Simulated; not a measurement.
## Single-point calculation of LiNbO2 (part 1 of 3)

The run: single-point calculation of LiNbO2 (slab, 16 atoms in the cell). Method and program: DFT PBEsol, scalar-relativistic, plane waves, PAW, no spin polarisation.

The structure derives from an entry of the Crystallography Open Database. It belongs to a series of runs on one base structure; here: (0 0 1) slab cut from the bulk. Figures and captions count atoms from 1; the log counts them from 0 in places.

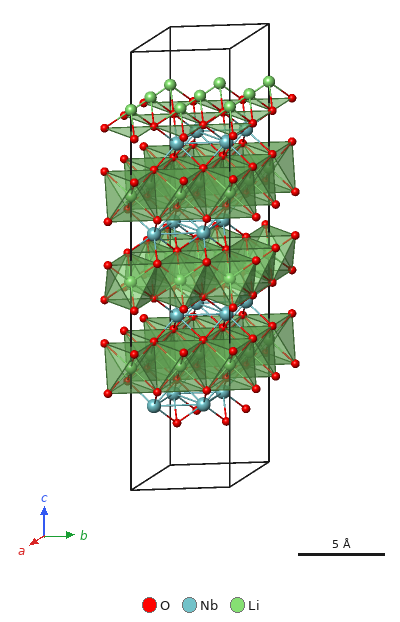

*The input geometry (polyhedral view of the 2 × 2 repeat of the cell, with the vacuum cut short, seen slightly off an axis; polyhedra are completed across the faces of the cell). An atom can appear more than once, as a periodic image.*

Input:
```yaml
crystal:
  lattice:
    - [2.8921614488, 0.0, 0.0]
    - [-1.4460807244, 2.5046852865, 0.0]
    - [0.0, 0.0, 34.5028272156]
  atoms:
    - { symbol: O, position: [0.3333333333, 0.6666666667, 0.217373491] }
    - { symbol: Nb, position: [0.6666666667, 0.3333333333, 0.2555121315] }
    - { symbol: O, position: [0.3333333333, 0.6666666667, 0.2936507721] }
    - { symbol: Li, position: [0.0, 0.0, 0.3308141855] }
    - { symbol: O, position: [0.6666666667, 0.3333333333, 0.3679775988] }
    - { symbol: Nb, position: [0.3333333333, 0.6666666667, 0.4061162394] }
    - { symbol: O, position: [0.6666666667, 0.3333333333, 0.44425488] }
    - { symbol: Li, position: [0.0, 0.0, 0.4814182933] }
    - { symbol: O, position: [0.3333333333, 0.6666666667, 0.5185817067] }
    - { symbol: Nb, position: [0.6666666667, 0.3333333333, 0.5567203472] }
    - { symbol: O, position: [0.3333333333, 0.6666666667, 0.5948589878] }
    - { symbol: Li, position: [0.0, 0.0, 0.6320224012] }
    - { symbol: O, position: [0.6666666667, 0.3333333333, 0.6691858145] }
    - { symbol: Nb, position: [0.3333333333, 0.6666666667, 0.7073244551] }
    - { symbol: O, position: [0.6666666667, 0.3333333333, 0.7454630957] }
    - { symbol: Li, position: [0.0, 0.0, 0.782626509] }
basis:
  ecutwfc: 420
kpoints:
  mp_grid: { grid: [9, 9, 1] }
hamiltonian:
  xc: pbesol
scf:
  occupations: { method: gaussian, width: 0.05 }
output:
  forces: true
  stress: true
  eigenvalues: true
efield:
  axis: 3
  dipole_correction: true
  ramp_width: 0.04
```

Run on 2 threads of Intel Xeon (Sapphire Rapids), 32 GiB of memory available, shared host.

Launch command:
```bash
dft run input.yaml --threads 2 --pin off --max-ram 5120MiB --backend cpu --events-out ev --progress --plain --runs-dir out
```

Output:
```
Engine: dft, x86_64-unknown-linux-gnu
Pseudopotentials: kind: paw
Pseudopotential: O, paw, valence charge 6, recommended cutoff 420 eV (normal), O.paw
Pseudopotential: Nb, paw, valence charge 13, recommended cutoff 420 eV (normal), Nb.paw
Pseudopotential: Li, paw, valence charge 3, recommended cutoff 420 eV (normal), Li.paw
Functional definition: PBEsol
  exchange = pbesol_x
  correlation = pbesol_c
Crystal: 16 atoms, lattice volume = 249.937 Å³
Basis set: ecut = 420 eV, 4867 PW (Γ), exchange–correlation on 40×40×480 points (8 copies of the dense FFT grid, shifted against one another)
Bands: 72, of which v1, the nominal top of the filled ones, is band 56 counted from 1 (55 counted from 0)
Symmetry: 6 space group operations
Space group: P3m1 (ITA 156), of the structure as read, at distance tolerance 6.3e-5 Å
k-points: 12 of 81 (time reversal used)
Non-local potential: O, projectors of the file, l = 0: 2, l = 1: 2, l = 2: 1
Non-local potential: Nb, projectors of the file, l = 0: 3, l = 1: 2, l = 2: 2, l = 3: 1
Non-local potential: Li, projectors of the file, l = 0: 3, l = 1: 2, l = 2: 1
PAW form: soft (Blöchl's): semilocal exchange-correlation on the pseudo side does not see the compensation charge
PAW frozen core: O, regenerated for the run's functional, and the local potential with it (the file was generated under x = pbe(κ = 0.804, μ = 0.2195149727645171), c = pbe(β = 0.06672455060314922))
PAW frozen core: Nb, regenerated for the run's functional, and the local potential with it (the file was generated under x = pbe(κ = 0.804, μ = 0.2195149727645171), c = pbe(β = 0.06672455060314922))
PAW one-centre angular grid: O, 110 points (default); XC on 64 Gauss nodes
PAW one-centre angular grid: Nb, 590 points (default); XC on 64 Gauss nodes
PAW one-centre angular grid: Li, 110 points (default); XC on 64 Gauss nodes
Initial density: superposition of atomic densities (neutral atoms: chi_scale 0, normalization atom), corrected by the library's trained network
Initial wavefunctions: pseudopotential atomic-orbital guess
Functional: x = pbesol(κ = 0.804, μ = 0.12345679012345678), c = pbesol(β = 0.046)
```

Run time: the PBEsol single point behind this (16 atoms in its input) took 71 s (wall time) on 2 threads of Intel Xeon Platinum 8488C (Sapphire Rapids). The machine was shared with other jobs. The program was a development build.
